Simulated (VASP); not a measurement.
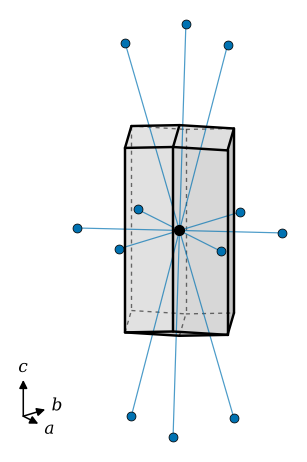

For Al₂O₃, a cell listed in the Materials Project, as set up for an electronic-structure calculation: the Wigner–Seitz cell of the crystal's lattice, with lines to the lattice points that define its faces. All values are computed from the atomic coordinates in the standard setting (tolerance 0.002 Å).

a = 3.002 Å, b = 3.002 Å, c = 17.300 Å, α = 90.00°, β = 90.00°, γ = 120.00°; lattice centring R.

### What is the cell's combinatorial type?

A rhombic dodecahedron: 12 faces (12 with 4 edges), 24 edges, 14 vertices. Its volume is that of the primitive cell, 45.0 Å³.

### Which lattice vectors do the faces bisect?

| example | length (Å) | faces | edges of each | area (Å²) |
| --- | --- | --- | --- | --- |
| a + b | 3.00 | 6 | 4 | 9.5 |
| 2/3 a + 1/3 b + 1/3 c | 6.02 | 6 | 4 | 2.7 |

Cost: the PBE single point behind this (5 atoms in its input) took 8 min of wall time on one MPI rank of Intel Xeon Platinum 8175M (Skylake/Cascade Lake). The command was `mpirun -np 1 vasp_std > vasp.out`. The host was shared with other jobs.
